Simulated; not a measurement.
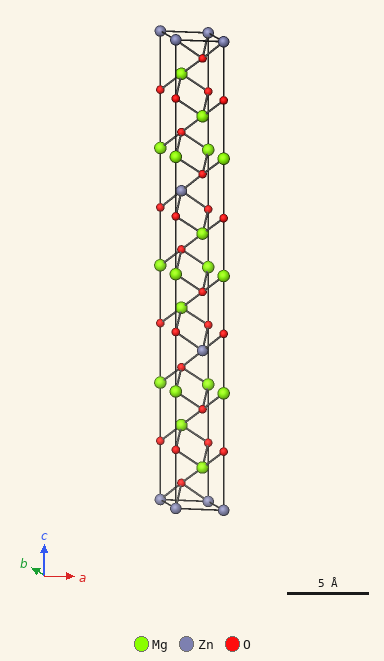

Lattice vibrations of solid Mg₃ZnO₄, space group R-3m (No. 166), at the zone centre. The picture is a ball-and-stick view of the conventional cell (3 times the calculation's cell), seen slightly off an axis. Lengths and directions refer to the drawn axes.

These are results of DFT PBE, scalar-relativistic, plane waves, PAW, not measurements. Set-up: plane-wave cutoff 420 eV; k-point mesh 12 × 12 × 12; occupations gaussian; smearing width 0.05 eV; no spin polarisation.

Frequencies are those without the non-analytic (LO–TO) term.

### Which optical modes does it have, at what frequencies, and is it stable there?

The calculation's cell holds 8 atoms, so there are 21 optical modes, in 14 levels. The optical modes span 4E_u + 3E_g + 4A₂u + 3A₁g. No level is unstable.

```csv
level,symmetry,frequency (cm⁻¹),activity
1,E_u,114,infrared-active
2,E_g,142,Raman-active
3,E_u,215,infrared-active
4,A₂u,241,infrared-active
5,E_g,302,Raman-active
6,A₁g,306,Raman-active
7,E_u,313,infrared-active
8,A₂u,333,infrared-active
9,E_g,347,Raman-active
10,E_u,355,infrared-active
11,A₂u,462,infrared-active
12,A₁g,533,Raman-active
13,A₂u,603,infrared-active
14,A₁g,630,Raman-active
```

The modes drawn as arrows (one member of each degenerate set), 6 of the levels:

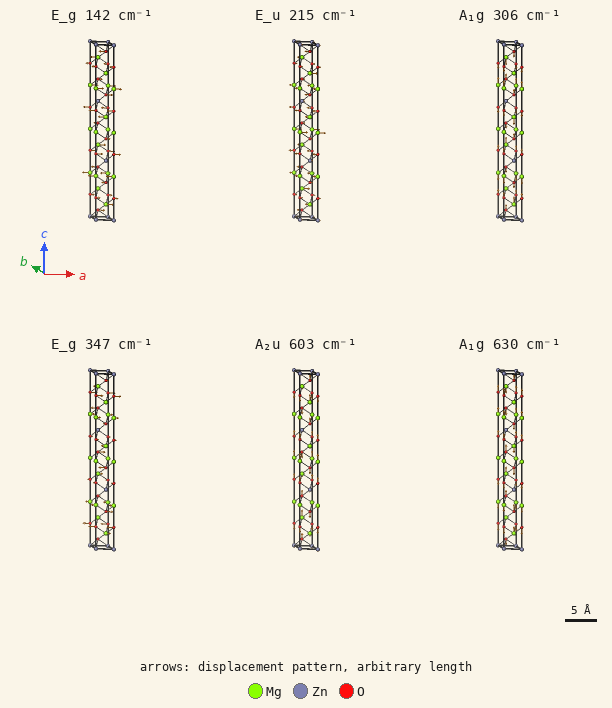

Time and hardware: the PBE phonon run behind this needed 4.8 min (wall time) on 2 threads of Intel Xeon 6975P-C (Granite Rapids), with a peak memory of 1.6 GiB. Launch command: `dft run input.yaml --threads 2 --pin off --max-ram 5120MiB --backend cpu --events-out ev --progress --plain --runs-dir out`. The host was shared, so the time is rough. The program was a development build.
